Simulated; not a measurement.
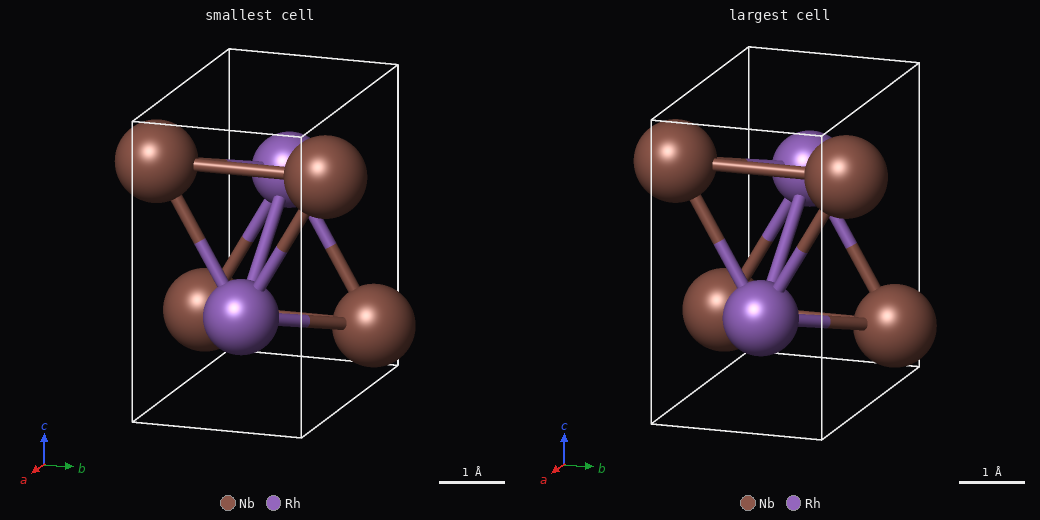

NbRh, space group Pmma (No. 51), relaxed (cell and atoms, zero pressure) with four choices of dispersion term on top of PBEsol; the smallest and the largest of the relaxed conventional cells are drawn to one scale (sticks follow a distance rule). The start was a structure as deposited in the Crystallography Open Database.

Alike in all runs: unnamed code; functional PBEsol; potentials built-in PAW; cutoff 420 eV; k mesh 6 × 9 × 6 on the run's cell of 4 atoms; occupations fermi-dirac, width 0.05 eV; no spin polarisation; no spin-orbit coupling. All runs are metallic.

| level | volume (Å³/atom) | a (Å) | b (Å) | c (Å) |
| --- | --- | --- | --- | --- |
| D3(BJ) | 14.93 | 4.480 | 2.767 | 4.818 |
| D4 | 15.20 | 4.507 | 2.784 | 4.846 |
| none | 15.40 | 4.526 | 2.795 | 4.869 |
| D3(BJ)-ATM | ? | ? | ? | ? |

Q: What does D3(BJ)-ATM give?

A: Volume 15.04 Å³/atom; a 4.491 Å; b 2.774 Å; c 4.830 Å. That is between D3(BJ) and D4 in volume.

Q: Order the levels by the relaxed volume, smallest first.

A: D3(BJ) (14.93 Å³/atom), D3(BJ)-ATM (15.04 Å³/atom), D4 (15.20 Å³/atom), none (15.40 Å³/atom). Rows within a few tenths of a per cent can't be told apart.

Caveat: the plane-wave basis is chosen anew once the cell has moved, so the energies of steps on either side of that aren't comparable; pairwise dispersion terms can overbind metals strongly.

Cost: 4 timed runs behind this (inputs of 4 atoms) needed 43 to 49 s of wall time each, on 2 threads of Intel Xeon Platinum 8488C (Sapphire Rapids). Of these: PBEsol cell relaxation, 43 s; PBEsol+D3(BJ) cell relaxation, 45 s; PBEsol+D4 cell relaxation, 49 s. The times give a sense of scale, and aren't a controlled comparison. The hosts were shared, and the program was a development build.
